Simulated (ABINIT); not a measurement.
# HgSe: phonon calculation (part 2 of 2)

Continued. System: HgSe (2 atoms in the cell). Method: Kohn-Sham DFT of a periodic cell, PBE, JTH PAW PBE v2.0, no spin polarisation (ABINIT 10.8.3); cutoff 517.02 eV, 6×6×6 k-mesh, fermi-dirac of 0.1 eV. The structure derives from a Materials Project entry.

Geometry of the input (Å; fractional positions):
```
0.0000  2.8958  2.8958
2.8958  0.0000  2.8958
2.8958  2.8958  0.0000
Hg 0.0000  0.0000  0.0000
Se 0.5000  0.5000  0.5000
```

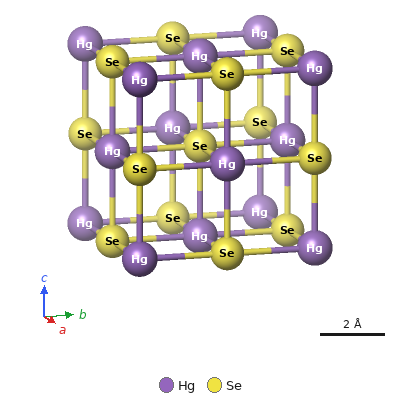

The structure (ball-and-stick view of the cell 4 times as large as that of the calculation, set on its symmetry axes, seen slightly off an axis).

**Output, continued**
```
--- !EnergyTerms
iteration_state     : {dtset: 1, }
comment             : Components of total free energy in Hartree
kinetic             :  1.38718143205765E+01
hartree             :  9.41216325790920E+00
xc                  : -9.52256171232163E+00
Ewald energy        : -4.48711172412261E+01
psp_core            :  4.06225490826493E+00
local_psp           : -2.82160359818813E+01
PAW spherical_terms :  3.46183048052681E+00
internal            : -5.18016519681515E+01
'-kT*entropy'       : -1.10894897822479E-03
total_energy        : -5.18027609171298E+01
total_energy_eV     : -1.40962493592423E+03
...

--- !EnergyTermsDC
iteration_state     : {dtset: 1, }
comment             : '"Double-counting" decomposition of free energy'
band_energy         : -2.36672791350374E+00
Ewald energy        : -4.48711172412261E+01
psp_core            :  4.06225490826493E+00
xc_dc               : -1.14571909206479E+01
PAW spherical_terms :  2.83112681225219E+00
internal            : -5.18016543548606E+01
'-kT*entropy'       : -1.10894897822479E-03
total_energy_dc     : -5.18027633038388E+01
total_energy_dc_eV  : -1.40962500086989E+03
...

--- !EnergyTermsWithPAWCore
iteration_state     : {dtset: 1, }
comment             : 'Components of total free energy, including PAW core contributions'
Total energy        : -2.20528145005795E+04
Total energy DC     : -2.20528145029662E+04
Total energy (eV)   : -6.00087653186240E+05
Total energy DC (eV): -6.00087653251186E+05
...

 Cartesian components of stress tensor (hartree/bohr^3)
  sigma(1 1)= -1.16157260E-05  sigma(3 2)=  0.00000000E+00
  sigma(2 2)= -1.16157260E-05  sigma(3 1)=  0.00000000E+00
  sigma(3 3)= -1.16157260E-05  sigma(2 1)=  0.00000000E+00

-Cartesian components of stress tensor (GPa)         [Pressure=  3.4175E-01 GPa]
- sigma(1 1)= -3.41746457E-01  sigma(3 2)=  0.00000000E+00
- sigma(2 2)= -3.41746457E-01  sigma(3 1)=  0.00000000E+00
- sigma(3 3)= -3.41746457E-01  sigma(2 1)=  0.00000000E+00

================================================================================
== DATASET  2 ==================================================================

--- !DatasetInfo
iteration_state: {dtset: 2, }
dimensions: {natom: 2, nkpt: 432, mband: 17, nsppol: 1, nspinor: 1, nspden: 1, mpw: 1314, }
cutoff_energies: {ecut:  19.0, pawecutdg:  38.0, }
electrons: {nelect:   1.80000000E+01, charge:   0.00000000E+00, occopt:   3.00000000E+00, tsmear:   3.67493222E-03, }
meta: {optdriver: 1, rfphon: 1, }
...

 mkfilename : getwfk/=0, take file _WFK from output of DATASET   1.

 Exchange-correlation functional for the present dataset will be:
  GGA: Perdew-Burke-Ernzerhof functional - ixc=11
  J.P.Perdew, K.Burke, M.Ernzerhof, PRL 77, 3865 (1996)

 Real(R)+Recip(G) space primitive vectors, cartesian coordinates (Bohr,Bohr^-1):
 R(1)=  0.0000000  5.4723214  5.4723214  G(1)= -0.0913689  0.0913689  0.0913689
 R(2)=  5.4723214  0.0000000  5.4723214  G(2)=  0.0913689 -0.0913689  0.0913689
 R(3)=  5.4723214  5.4723214  0.0000000  G(3)=  0.0913689  0.0913689 -0.0913689
 Unit cell volume ucvol=  3.2775158E+02 bohr^3
 Angles (23,13,12)=  6.00000000E+01  6.00000000E+01  6.00000000E+01 degrees
 setup1 : take into account q-point for computing boxcut.

 Coarse grid specifications (used for wave-functions):

 getcut: wavevector=  0.0000  0.0000  0.0000  ngfft=  32  32  32
         ecut(hartree)=     19.000   => boxcut(ratio)=   2.10728

 Fine grid specifications (used for densities):

 getcut: wavevector=  0.0000  0.0000  0.0000  ngfft=  45  45  45
         ecut(hartree)=     38.000   => boxcut(ratio)=   2.04885
--------------------------------------------------------------------------------

 ==>  initialize data related to q vector <==

 The list of irreducible perturbations for this q vector is:
    1)    idir= 1    ipert=   1
    2)    idir= 1    ipert=   2

================================================================================

 The perturbation idir=   2  ipert=   1 is
 symmetric of a previously calculated perturbation.
 So, its SCF calculation is not needed.

 The perturbation idir=   3  ipert=   1 is
 symmetric of a previously calculated perturbation.
 So, its SCF calculation is not needed.

 The perturbation idir=   2  ipert=   2 is
 symmetric of a previously calculated perturbation.
 So, its SCF calculation is not needed.

 The perturbation idir=   3  ipert=   2 is
 symmetric of a previously calculated perturbation.
 So, its SCF calculation is not needed.

--------------------------------------------------------------------------------
 Perturbation wavevector (in red.coord.)   0.000000  0.000000  0.000000
 Perturbation : displacement of atom   1   along direction   1
 Found     4 symmetries that leave the perturbation invariant.
 symkpt : the number of k-points, thanks to the symmetries,
 is reduced to   126 .

--------------------------------------------------------------------------------

--------------------------------------------------------------------------------

 dfpt_looppert : total number of electrons, from k and k+q
  fully or partially occupied states are    1.800000E+01 and    1.800000E+01.
 Initialisation of the first-order wave-functions :
  ireadwf=   0

--- !BeginCycle
iteration_state: {dtset: 2, }
solver: {iscf: 7, nstep: 80, nline: 4, wfoptalg: 10, }
tolerances: {tolvrs: 1.00E-08, }
...

     iter   2DEtotal(Ha)        deltaE(Ha) residm    vres2
-ETOT  1   685.05721525668     -9.361E+02 3.760E+00 3.592E+06
 ETOT  2   57.786135013485     -6.273E+02 1.410E+00 2.832E+05
 ETOT  3   1.3133210592833     -5.647E+01 4.738E-01 2.094E+03
 ETOT  4  0.99484079879069     -3.185E-01 2.371E-02 3.706E+02
 ETOT  5  0.93007714154972     -6.476E-02 4.942E-03 1.443E+01
 ETOT  6  0.92747656487502     -2.601E-03 5.721E-04 8.417E-01
 ETOT  7  0.92732675127293     -1.498E-04 1.995E-04 3.500E-02
 ETOT  8  0.92732132220551     -5.429E-06 5.417E-05 1.519E-03
 ETOT  9  0.92732117131307     -1.509E-07 1.898E-05 1.135E-04
 ETOT 10  0.92732116374562     -7.567E-09 5.436E-06 1.068E-05
 ETOT 11  0.92732116308760     -6.580E-10 1.894E-06 9.434E-07
 ETOT 12  0.92732116304121     -4.638E-11 5.732E-07 8.043E-08
 ETOT 13  0.92732116304440      3.183E-12 1.967E-07 7.260E-09

 At SCF step   13       vres2   =  7.26E-09 < tolvrs=  1.00E-08 =>converged.
================================================================================

 ----iterations are completed or convergence reached----

 Mean square residual over all n,k,spin=   19.428E-11; max=  19.669E-08

 2DEtotal=    0.9273211630E+00 Ha. Also 2DEtotal=    0.252336943417E+02 eV
    (2DErelax=   -1.6202392833E+03 Ha. 2DEnonrelax=    1.6211666044E+03 Ha)
    (  non-var. 2DEtotal :    9.2703542347E-01 Ha)

--------------------------------------------------------------------------------
 Perturbation wavevector (in red.coord.)   0.000000  0.000000  0.000000
 Perturbation : displacement of atom   2   along direction   1
 Found     4 symmetries that leave the perturbation invariant.
 symkpt : the number of k-points, thanks to the symmetries,
 is reduced to   126 .

--------------------------------------------------------------------------------

--------------------------------------------------------------------------------

 dfpt_looppert : total number of electrons, from k and k+q
  fully or partially occupied states are    1.800000E+01 and    1.800000E+01.
 Initialisation of the first-order wave-functions :
  ireadwf=   0

--- !BeginCycle
iteration_state: {dtset: 2, }
solver: {iscf: 7, nstep: 80, nline: 4, wfoptalg: 10, }
tolerances: {tolvrs: 1.00E-08, }
...

     iter   2DEtotal(Ha)        deltaE(Ha) residm    vres2
-ETOT  1   67.718921366213     -1.062E+02 9.559E-01 3.493E+05
 ETOT  2   5.0470867524377     -6.267E+01 8.020E-02 2.379E+04
 ETOT  3   1.0192819917485     -4.028E+00 2.500E-02 4.362E+02
 ETOT  4  0.94076599271776     -7.852E-02 4.451E-03 1.157E+01
 ETOT  5  0.93929642607034     -1.470E-03 6.493E-04 8.101E-01
 ETOT  6  0.93912515228894     -1.713E-04 4.540E-05 2.037E-02
 ETOT  7  0.93912154150414     -3.611E-06 9.959E-06 7.572E-04
 ETOT  8  0.93912135687893     -1.846E-07 2.808E-06 4.438E-05
 ETOT  9  0.93912134427441     -1.260E-08 5.695E-07 2.979E-06
 ETOT 10  0.93912134316483     -1.110E-09 1.729E-07 1.954E-07
 ETOT 11  0.93912134304034     -1.245E-10 3.460E-08 1.918E-08
 ETOT 12  0.93912134301317     -2.717E-11 1.072E-08 1.438E-09

 At SCF step   12       vres2   =  1.44E-09 < tolvrs=  1.00E-08 =>converged.
================================================================================

 ----iterations are completed or convergence reached----

 Mean square residual over all n,k,spin=   18.078E-12; max=  10.720E-09

 2DEtotal=    0.9391213430E+00 Ha. Also 2DEtotal=    0.255547935966E+02 eV
    (2DErelax=   -1.7297841095E+02 Ha. 2DEnonrelax=    1.7391753229E+02 Ha)
    (  non-var. 2DEtotal :    9.3900478215E-01 Ha)

================================================================================

 ---- first-order wavefunction calculations are completed ----

 ==> Compute Derivative Database <==

  Dynamical matrix, in cartesian coordinates,
   if specified in the inputs, asr has been imposed
     j1       j2             matrix element
  dir pert dir pert     real part    imaginary part

   1    1   1    1         0.0156789063         0.0000000000
   1    1   1    2        -0.0156789063         0.0000000000

   2    1   2    1         0.0156789063         0.0000000000
   2    1   2    2        -0.0156789063         0.0000000000

   3    1   3    1         0.0156789063         0.0000000000
   3    1   3    2        -0.0156789063         0.0000000000

   1    2   1    1        -0.0156788744         0.0000000000
   1    2   1    2         0.0156788744         0.0000000000

   2    2   2    1        -0.0156788744         0.0000000000
   2    2   2    2         0.0156788744         0.0000000000

   3    2   3    1        -0.0156788744         0.0000000000
   3    2   3    2         0.0156788744         0.0000000000

  Phonon wavevector (reduced coordinates) :  0.00000  0.00000  0.00000
 Phonon energies in Hartree :
   0.000000E+00  0.000000E+00  0.000000E+00  3.896270E-04  3.896270E-04
   3.896270E-04
 Phonon frequencies in cm-1    :
   0.000000E+00  0.000000E+00  0.000000E+00  8.551324E+01  8.551324E+01
   8.551324E+01

== END DATASET(S) ==============================================================
================================================================================

 -outvars: echo values of variables after computation  --------
            acell      1.0000000000E+00  1.0000000000E+00  1.0000000000E+00 Bohr
           etotal1    -5.1802763304E+01
           etotal2     9.3912134301E-01
            fcart1    -0.0000000000E+00 -0.0000000000E+00 -0.0000000000E+00
                      -0.0000000000E+00 -0.0000000000E+00 -0.0000000000E+00
            fcart2     0.0000000000E+00  0.0000000000E+00  0.0000000000E+00
                       0.0000000000E+00  0.0000000000E+00  0.0000000000E+00
            rprim      0.0000000000E+00  5.4723214461E+00  5.4723214461E+00
                       5.4723214461E+00  0.0000000000E+00  5.4723214461E+00
                       5.4723214461E+00  5.4723214461E+00  0.0000000000E+00
           strten1    -1.1615725971E-05 -1.1615725971E-05 -1.1615725971E-05
                       0.0000000000E+00  0.0000000000E+00  0.0000000000E+00
           strten2     0.0000000000E+00  0.0000000000E+00  0.0000000000E+00
                       0.0000000000E+00  0.0000000000E+00  0.0000000000E+00
           xangst      0.0000000000E+00  0.0000000000E+00  0.0000000000E+00
                       2.8958277980E+00  2.8958277980E+00  2.8958277980E+00
             xred      0.0000000000E+00  0.0000000000E+00  0.0000000000E+00
                       5.0000000000E-01  5.0000000000E-01  5.0000000000E-01
 Calculation completed.
```

**File anaddb.abo**
```
.Version 10.8.3 of ANADDB
================================================================================

 -outvars_anaddb: echo values of input variables ----------------------

 Miscellaneous information :
       eivec         1
         asr         1
      chneut         0
 First list of wavevector (reduced coord.) :
       nph1l         1
       qph1l
                     0.00000000E+00  0.00000000E+00  0.00000000E+00    1.000E+00

================================================================================

 read the DDB information and perform some checks

  ==== Info on the Cryst% object ====
 Real(R)+Recip(G) space primitive vectors, cartesian coordinates (Bohr,Bohr^-1):
 R(1)=  0.0000000  5.4723214  5.4723214  G(1)= -0.0913689  0.0913689  0.0913689
 R(2)=  5.4723214  0.0000000  5.4723214  G(2)=  0.0913689 -0.0913689  0.0913689
 R(3)=  5.4723214  5.4723214  0.0000000  G(3)=  0.0913689  0.0913689 -0.0913689
 Unit cell volume ucvol=  3.2775158E+02 bohr^3
 Angles (23,13,12)=  6.00000000E+01  6.00000000E+01  6.00000000E+01 degrees
 Time-reversal symmetry is present
 Reduced atomic positions [iatom, xred, symbol]:
    1)    0.0000000  0.0000000  0.0000000  Hg
    2)    0.5000000  0.5000000  0.5000000  Se

 DDB file with 3 blocks has been read.

================================================================================

 Treat the first list of vectors

  Phonon wavevector (reduced coordinates) :  0.00000  0.00000  0.00000
 Phonon energies in Hartree :
   0.000000E+00  0.000000E+00  0.000000E+00  3.896270E-04  3.896270E-04
   3.896270E-04
 Phonon frequencies in cm-1    :
   0.000000E+00  0.000000E+00  0.000000E+00  8.551324E+01  8.551324E+01
   8.551324E+01

 Eigendisplacements
 (will be given, for each mode : in cartesian coordinates
   for each atom the real part of the displacement vector,
   then the imaginary part of the displacement vector - absolute values smaller than 1.0d-7 are set to zero)
  Mode number    1   Energy    0.000000E+00
 Attention : low frequency mode.
   (Could be unstable or acoustic mode)
   1  0.00000000E+00  0.00000000E+00  1.40084497E-03
      0.00000000E+00  0.00000000E+00  0.00000000E+00
   2  0.00000000E+00  0.00000000E+00  1.40084640E-03
      0.00000000E+00  0.00000000E+00  0.00000000E+00
  Mode number    2   Energy    0.000000E+00
 Attention : low frequency mode.
   (Could be unstable or acoustic mode)
   1  0.00000000E+00 -1.40084497E-03  0.00000000E+00
      0.00000000E+00  0.00000000E+00  0.00000000E+00
   2  0.00000000E+00 -1.40084640E-03  0.00000000E+00
      0.00000000E+00  0.00000000E+00  0.00000000E+00
  Mode number    3   Energy    0.000000E+00
 Attention : low frequency mode.
   (Could be unstable or acoustic mode)
   1  1.40084497E-03  0.00000000E+00  0.00000000E+00
      0.00000000E+00  0.00000000E+00  0.00000000E+00
   2  1.40084640E-03  0.00000000E+00  0.00000000E+00
      0.00000000E+00  0.00000000E+00  0.00000000E+00
  Mode number    4   Energy    3.896270E-04
   1  0.00000000E+00  0.00000000E+00  8.78899968E-04
      0.00000000E+00  0.00000000E+00  0.00000000E+00
   2  0.00000000E+00  0.00000000E+00 -2.23275538E-03
      0.00000000E+00  0.00000000E+00  0.00000000E+00
  Mode number    5   Energy    3.896270E-04
   1  0.00000000E+00 -8.78899968E-04  0.00000000E+00
      0.00000000E+00  0.00000000E+00  0.00000000E+00
   2  0.00000000E+00  2.23275538E-03  0.00000000E+00
      0.00000000E+00  0.00000000E+00  0.00000000E+00
  Mode number    6   Energy    3.896270E-04
   1  8.78899968E-04  0.00000000E+00  0.00000000E+00
      0.00000000E+00  0.00000000E+00  0.00000000E+00
   2 -2.23275538E-03  0.00000000E+00  0.00000000E+00
      0.00000000E+00  0.00000000E+00  0.00000000E+00

 Analysis of degeneracies and characters (maximum tolerance=1.00E-06 a.u.)
 For each vibration mode, or group of modes if degenerate,
 the characters are given for each symmetry operation (see the list in the log file).
 Symmetry characters of vibration mode #   1
       degenerate with vibration modes #   2 to    3
  3.0 -3.0 -1.0  1.0 -1.0  1.0 -1.0  1.0  1.0 -1.0 -1.0  1.0  1.0 -1.0 -1.0  1.0
  0.0 -0.0 -0.0  0.0  0.0 -0.0  0.0 -0.0  1.0 -1.0 -1.0  1.0 -1.0  1.0  1.0 -1.0
 -0.0  0.0  0.0 -0.0  0.0 -0.0 -0.0  0.0  1.0 -1.0  1.0 -1.0 -1.0  1.0 -1.0  1.0
 Symmetry characters of vibration mode #   4
       degenerate with vibration modes #   5 to    6
  3.0 -3.0 -1.0  1.0 -1.0  1.0 -1.0  1.0  1.0 -1.0 -1.0  1.0  1.0 -1.0 -1.0  1.0
 -0.0  0.0  0.0 -0.0 -0.0  0.0  0.0 -0.0  1.0 -1.0 -1.0  1.0 -1.0  1.0  1.0 -1.0
 -0.0  0.0 -0.0  0.0  0.0 -0.0  0.0 -0.0  1.0 -1.0  1.0 -1.0 -1.0  1.0 -1.0  1.0

================================================================================

 anaddb : the run completed successfully.
```

**Summary**

| quantity | value |
| --- | --- |
| outcome | converged |
| space group (tolerance 0.01 Å) | Fm-3m (225) |
| electrons treated | 18 |
| free energy | −1409.6250 eV |
| Fermi energy of the self-consistent step | 2.183 eV |
| pressure | 0.34 GPa |
| largest force (length of the vector) | under 0.001 eV/Å |
| wall time | 4.7 min |
| peak memory | 0.71 GiB |

**Remarks**

Spin–orbit coupling is left out, which matters for Hg.

Hardware used: one thread of Intel Xeon Platinum 8488C (Sapphire Rapids). The host was shared with other jobs.
